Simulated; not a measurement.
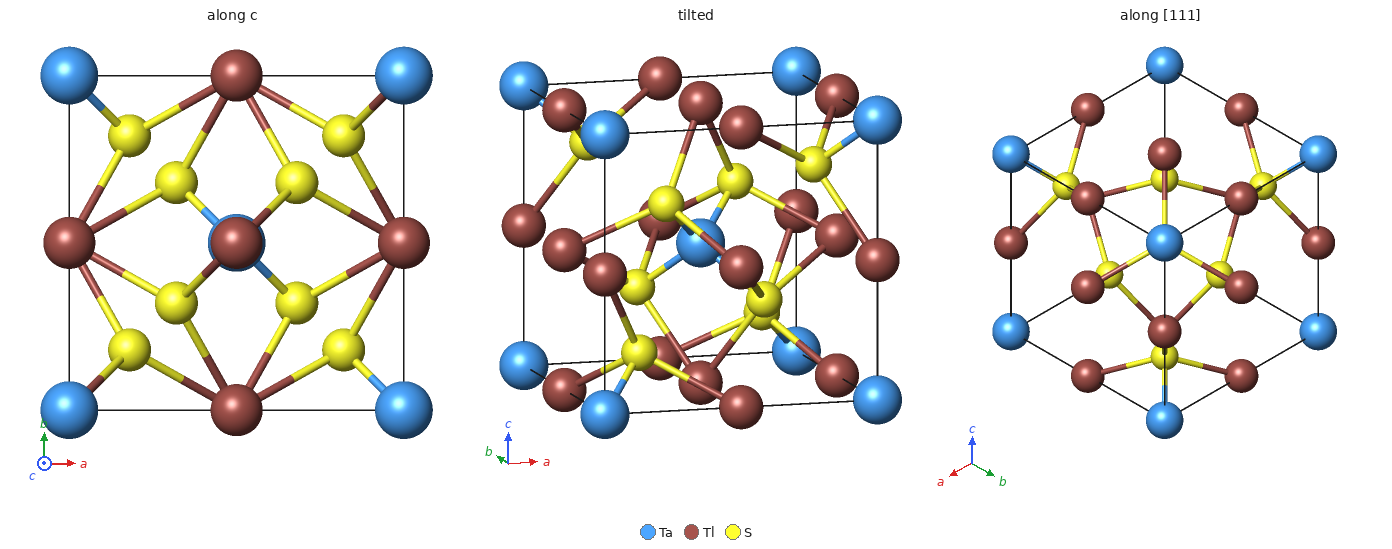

Structure drawing (ball-and-stick), viewed along the c axis, slightly off an axis and along [111]. The conventional unit cell is drawn as a box.

Lattice: a = 7.670 Å, b = 7.670 Å, c = 7.670 Å, α = 90.00°, β = 90.00°, γ = 90.00°.

> Count the atoms and give the formula.

TaTl3S4. The cell holds 2 Ta, 6 Tl, 8 S, counting shared atoms by their share.

> Which Bravais lattice does it have?

Body-centred cubic.

> Identify the space group.

I-43m (No. 217), with Ta on 2a, Tl on 6b and S on 8c.

Its origin is a structure as deposited in the Crystallography Open Database. Earlier steps of the study may have refined or changed the cell and positions. It was run through an electronic-structure code as a DFT input.

At this level of theory the cell isn't at rest (force components up to 1.0 eV/Å), so its distances can differ from those at equilibrium, the more so the softer the solid.

Time and hardware: the PBE+D3(BJ) single point behind this (16 atoms in its input) took 6.4 s of wall time on 4 threads (processor not recorded). The program was a development build.
